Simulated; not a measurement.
**Single-point calculation of Mo₁₆HS₃₂ (part 2 of 2)**

The same run, continued: Mo₁₆HS₃₂ (defect cell, 49 atoms in the cell); DFT PBE, scalar-relativistic, plane waves, PAW, spin-polarised; cutoff 420 eV, 1×1×1 k-mesh, Gaussian smearing of 0.05 eV, collinear spins. The structure derives from a Materials Project entry.

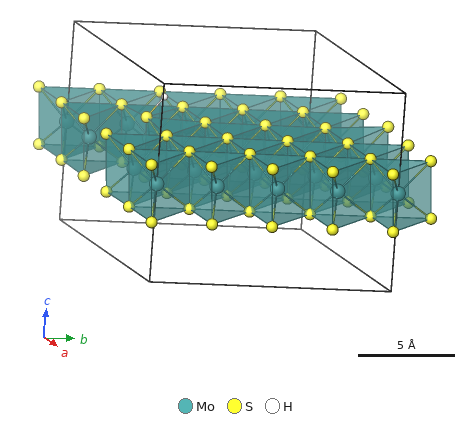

*The input geometry (polyhedral view of the cell of the calculation, with the vacuum cut short, seen slightly off an axis; polyhedra are completed across the faces of the cell). An atom can appear more than once, as a periodic image.*

The program's output, continued:
```
--- Forces (eV/Å), atoms counted from 1 ---
  atom   1  Mo     0.00340112     0.00294540    -0.00131195
  atom   2  Mo     0.00086873     0.00012887     0.00047025
  atom   3  Mo     0.00513215     0.00181167    -0.00100077
  atom   4  Mo    -0.00156515     0.00068111     0.00034551
  atom   5  Mo    -0.00301226     0.00481624    -0.00225340
  atom   6  Mo     0.01064081    -0.00752622    -0.00407022
  atom   7  Mo    -0.00575133     0.00113690    -0.00181055
  atom   8  Mo     0.00000041     0.00067805     0.00058189
  atom   9  Mo    -0.01520099     0.00009715     0.00149586
  atom  10  Mo    -0.00715005     0.01223387     0.00166602
  atom  11  Mo     0.00148482    -0.00677059    -0.00097175
  atom  12  Mo     0.00183466    -0.00133048     0.00160014
  atom  13  Mo     0.00146254    -0.00600737    -0.00121411
  atom  14  Mo     0.01045535     0.00086814    -0.02249192
  atom  15  Mo     0.00998696    -0.01088465    -0.02199404
  atom  16  Mo    -0.00019597     0.00010789     0.00038686
  atom  17  S      0.00247681    -0.00160086     0.00007755
  atom  18  S      0.00212037    -0.00141881     0.00024244
  atom  19  S     -0.00226474     0.00130212    -0.00009136
  atom  20  S     -0.00196438    -0.00101130    -0.00036129
  atom  21  S     -0.00421302    -0.00066941     0.00011701
  atom  22  S     -0.00138715     0.00410647    -0.00011038
  atom  23  S     -0.00021186     0.00213878    -0.00031673
  atom  24  S     -0.00138442    -0.00107780     0.00048664
  atom  25  S     -0.00031625     0.00007717    -0.00025681
  atom  26  S      0.00022010     0.00164637     0.00052377
  atom  27  S      0.00371901     0.00075362     0.00327347
  atom  28  S      0.00127405    -0.00353038     0.00350733
  atom  29  S     -0.00128959    -0.00052112     0.00343705
  atom  30  S      0.00122611    -0.00015174     0.00181163
  atom  31  S     -0.00033522     0.00115759     0.00307554
  atom  32  S     -0.00042199     0.00018154    -0.00008978
  atom  33  S      0.00107865    -0.00036693     0.00035344
  atom  34  S      0.00457535    -0.00873258     0.00129069
  atom  35  S     -0.00377841    -0.00056450     0.00085153
  atom  36  S      0.00074696    -0.00183608     0.00077831
  atom  37  S      0.00201884     0.00052054     0.00067296
  atom  38  S     -0.00048785     0.00031139     0.00031318
  atom  39  S     -0.00039879     0.00012592     0.00039304
  atom  40  S      0.00051079    -0.00026045    -0.00059788
  atom  41  S      0.00152248     0.00062921    -0.00206120
  atom  42  S     -0.00025164     0.00001063    -0.00125504
  atom  43  S      0.00869780     0.00220756     0.00365069
  atom  44  S      0.00125963    -0.00100337     0.00024559
  atom  45  S     -0.02505026     0.01422458     0.00822344
  atom  46  S     -0.00159163     0.00322665     0.00055319
  atom  47  S     -0.00101535     0.00077240     0.00107949
  atom  48  S      0.00035414    -0.00182581    -0.00218156
  atom  49  H      0.00217255    -0.00180868     0.02293584
  max |Σ_I F_I| component: 2.89e-6 eV/Å
--- Band table (eV) ---
  k-point 0 ↑: bands = ["-61.0513", "-61.0388", "-61.0378", "-61.0308", "-61.0279", "-61.0278", "-61.0206", "-61.0177", "-61.0160", "-61.0139", "-61.0128", "-61.0046", "-61.0035", "-60.9890", "-60.9810", "-60.9499", "-35.3534", "-35.3476", "-35.3448", "-35.2847", "-35.2823", "-35.2808", "-35.2796", "-35.2754", "-35.2617", "-35.1848", "-35.1763", "-35.1755", "-35.1685", "-35.1650", "-35.1580", "-35.1542", "-35.1522", "-35.1510", "-35.1444", "-35.1424", "-35.1416", "-35.1379", "-35.1373", "-35.1332",
      "-35.1327", "-35.1247", "-35.1206", "-35.1203", "-35.1156", "-35.1151", "-35.1135", "-35.1085", "-35.1050", "-35.0987", "-35.0892", "-35.0799", "-35.0771", "-35.0670", "-35.0591", "-35.0589", "-35.0251", "-35.0196", "-35.0190", "-35.0168", "-35.0143", "-35.0061", "-34.9713", "-34.9615", "-14.3456", "-13.8483", "-13.4702", "-13.4632", "-13.4483", "-13.4401", "-13.4272", "-13.1302", "-12.8923", "-12.6508", "-12.6458", "-12.6278", "-12.6257", "-12.6185", "-12.5174", "-12.4751",
      "-12.4491", "-12.4448", "-12.4343", "-12.4298", "-12.4194", "-12.4054", "-12.3799", "-12.2819", "-12.2431", "-12.2320", "-12.2182", "-12.2160", "-12.2040", "-12.2005", "-12.1893", "-12.1845", "-6.7807", "-5.9432", "-5.9405", "-5.8855", "-5.7042", "-5.3281", "-5.2914", "-5.2873", "-5.2748", "-5.2741", "-5.2425", "-5.1854", "-5.1757", "-5.1707", "-5.1542", "-5.1516", "-5.1256", "-5.0992", "-5.0957", "-5.0895", "-5.0743", "-5.0394", "-4.9910", "-4.9660",
      "-4.9583", "-4.6812", "-4.2646", "-4.2396", "-4.1719", "-4.0156", "-4.0019", "-3.9950", "-3.9818", "-3.9652", "-3.9281", "-3.8177", "-3.8065", "-3.7949", "-3.7893", "-3.7840", "-3.7733", "-3.7715", "-3.7537", "-3.7475", "-3.7421", "-3.7304", "-3.4907", "-3.4719", "-3.4137", "-3.4123", "-3.4117", "-3.3861", "-3.3473", "-3.3412", "-3.3401", "-3.1746", "-3.1303", "-3.1033", "-3.0949", "-3.0684", "-3.0435", "-2.7985", "-2.7818", "-2.7125",
      "-2.6853", "-2.6780", "-2.6690", "-2.6583", "-2.6537", "-2.5944", "-2.0891", "-2.0757", "-2.0125", "-1.9994", "-1.9899", "-1.9867", "-1.9662", "-1.9660", "-1.9358", "-1.9214", "-1.8522", "-1.8373", "-1.8300", "-1.8179", "-1.8058", "-1.7037", "-1.6847", "-1.6358", "-1.5466", "-1.5248", "-1.5231", "-1.5064", "-1.5059", "-1.2224", "-1.1856", "-1.1644", "-0.9559", "-0.9110", "-0.9046", "-0.9009", "-0.8966", "-0.8798", "-0.8359", "-0.8062",
      "-0.8031", "-0.7584", "-0.7130", "-0.7058", "-0.7047", "-0.6978", "-0.6607", "-0.2206", "0.6982", "1.8691", "1.8935", "1.9674", "1.9701", "1.9784", "1.9817", "1.9856", "1.9900", "1.9938", "1.9992", "2.0018", "2.0425", "2.0492", "2.0561", "2.1012", "2.1263", "2.1495", "2.1616"]
  k-point 0 ↓: bands = ["-61.0474", "-61.0373", "-61.0320", "-61.0275", "-61.0251", "-61.0234", "-61.0151", "-61.0138", "-61.0132", "-61.0097", "-61.0080", "-61.0014", "-60.9947", "-60.9839", "-60.9760", "-60.6303", "-35.3511", "-35.3395", "-35.3361", "-35.2809", "-35.2790", "-35.2777", "-35.2758", "-35.2479", "-35.2365", "-35.1769", "-35.1729", "-35.1702", "-35.1661", "-35.1545", "-35.1539", "-35.1495", "-35.1469", "-35.1432", "-35.1398", "-35.1383", "-35.1382", "-35.1354", "-35.1311", "-35.1196",
      "-35.1136", "-35.1110", "-35.1089", "-35.1085", "-35.1035", "-35.1017", "-35.0993", "-35.0979", "-35.0911", "-35.0861", "-35.0844", "-35.0719", "-35.0559", "-35.0495", "-35.0440", "-35.0197", "-35.0172", "-35.0146", "-35.0057", "-34.9868", "-34.9859", "-34.8508", "-34.7303", "-34.5851", "-14.3244", "-13.7900", "-13.4661", "-13.4598", "-13.4476", "-13.4340", "-13.4180", "-13.1117", "-12.8821", "-12.6473", "-12.6421", "-12.6265", "-12.6184", "-12.6132", "-12.5090", "-12.4720",
      "-12.4456", "-12.4410", "-12.4324", "-12.4283", "-12.4171", "-12.3994", "-12.3712", "-12.2753", "-12.2414", "-12.2270", "-12.2163", "-12.2122", "-12.2020", "-12.1974", "-12.1852", "-12.1748", "-6.5844", "-5.9355", "-5.9321", "-5.8730", "-5.6834", "-5.3184", "-5.2828", "-5.2794", "-5.2701", "-5.2670", "-5.2288", "-5.1813", "-5.1698", "-5.1640", "-5.1425", "-5.1328", "-5.1110", "-5.0959", "-5.0914", "-5.0847", "-5.0534", "-5.0277", "-4.9805", "-4.9523",
      "-4.9482", "-4.6533", "-4.2547", "-4.2270", "-4.1591", "-4.0031", "-3.9976", "-3.9891", "-3.9737", "-3.9534", "-3.9108", "-3.8070", "-3.7986", "-3.7910", "-3.7850", "-3.7698", "-3.7633", "-3.7583", "-3.7489", "-3.7409", "-3.7315", "-3.7190", "-3.4825", "-3.4590", "-3.4086", "-3.4042", "-3.4033", "-3.3707", "-3.3378", "-3.3330", "-3.3240", "-3.1491", "-3.1239", "-3.0975", "-3.0905", "-3.0469", "-3.0323", "-2.7805", "-2.7700", "-2.6902",
      "-2.6783", "-2.6725", "-2.6621", "-2.6410", "-2.6365", "-2.5424", "-2.0709", "-2.0678", "-2.0049", "-1.9822", "-1.9801", "-1.9782", "-1.9614", "-1.9496", "-1.9187", "-1.9148", "-1.8463", "-1.8293", "-1.8234", "-1.8122", "-1.7946", "-1.6938", "-1.6726", "-1.6120", "-1.5330", "-1.5192", "-1.5172", "-1.5023", "-1.4991", "-1.2074", "-1.1775", "-1.1595", "-0.9365", "-0.8977", "-0.8974", "-0.8889", "-0.8865", "-0.8575", "-0.8275", "-0.7906",
      "-0.7774", "-0.7232", "-0.7081", "-0.6955", "-0.6849", "-0.6527", "-0.6278", "-0.1991", "1.1584", "1.9059", "1.9457", "1.9781", "1.9790", "1.9844", "1.9890", "1.9921", "1.9977", "2.0088", "2.0127", "2.0451", "2.0600", "2.0719", "2.0891", "2.1302", "2.1444", "2.1632", "2.1739"]
--- Löwdin populations: 49 sites ---
  site symbol       q [e]    m [muB]
     0     Mo     13.6647     0.0167
     1     Mo     13.6637    -0.0014
     2     Mo     13.6634     0.0008
     3     Mo     13.6633     0.0115
     4     Mo     13.6647    -0.0164
     5     Mo     13.6752     0.5252
     6     Mo     13.6647    -0.0164
     7     Mo     13.6637     0.0014
     8     Mo     13.6667     0.0074
     9     Mo     13.6667     0.0074
    10     Mo     13.6647     0.0166
    11     Mo     13.6683     0.0023
    12     Mo     13.6634     0.0008
    13     Mo     13.6825     0.0327
    14     Mo     13.6825     0.0327
    15     Mo     13.6637     0.0014
    16      S      6.0668     0.0011
    17      S      6.0668     0.0011
    18      S      6.0658     0.0032
    19      S      6.0669    -0.0014
    20      S      6.0633     0.0108
    21      S      6.0633     0.0108
    22      S      6.0668    -0.0014
    23      S      6.0640     0.0002
    24      S      6.0685    -0.0003
    25      S      6.0641     0.0002
    26      S      6.0624     0.0024
    27      S      6.0624     0.0024
    28      S      6.0661     0.0152
    29      S      6.0637    -0.0047
    30      S      6.0660     0.0152
    31      S      6.0670     0.0012
    32      S      6.0675    -0.0001
    33      S      6.0747    -0.0013
    34      S      6.0764     0.0168
    35      S      6.0775     0.0171
    36      S      6.0775     0.0171
    37      S      6.0669    -0.0010
    38      S      6.0669    -0.0010
    39      S      6.0641    -0.0010
    40      S      6.0646     0.0089
    41      S      6.0682     0.0008
    42      S      6.0748    -0.0013
    43      S      6.0675    -0.0001
    44      S      5.9813     0.0668
    45      S      6.0763     0.0168
    46      S      6.0652    -0.0010
    47      S      6.0646     0.0089
    48      H      0.9072     0.1334
  spilling = 0.007993 (of n_electrons = 417.000000)
--- Band densities, each state counted as filled ---
  window                                       electrons  max residual (eV)  cut levels
  e_range: [-0.83, -0.22]            1.000000 + 0.000000             2.2e-6           0
  e_range: [0.22, 0.83]              0.000000 + 1.000000             1.3e-6           0
  e_range: [0.2, 0.26]               0.000000 + 1.000000             1.3e-6           0
  e_range: [-0.26, -0.2]             1.000000 + 0.000000             2.2e-6           0
  e_range: [-1.18, -1.1]             1.000000 + 1.000000             3.3e-6           0
  e_range: [-1.91, -1.53]          15.000000 + 15.000000             5.9e-6           0
```

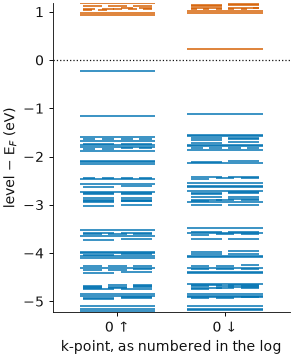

*Kohn–Sham levels near the Fermi level (dotted) at the few k-points that the log prints; levels within 0.02 eV of each other stand side by side.*

Among these points the highest filled and lowest empty levels are 0.46 eV apart, which is the gap on the mesh.

Results in brief:

| quantity | value |
| --- | --- |
| outcome | converged |
| electrons treated | 417 |
| free energy | −108220.1827 eV |
| Fermi energy | 0.928 eV |
| gap on the k-point mesh | 0.46 eV |
| net moment of the cell | 1.00 μB |
| integrated absolute moment | 1.24 μB |
| largest force (length of the vector) | 0.030 eV/Å |
| hardware | 4 threads of Arm Neoverse V1, 24 GiB of memory available, shared host |
| wall time | 83 s (CPU time 5.4 min) |
| peak memory | 4.8 GiB |

Remarks:

Notes on the run: no lower state was ruled out.
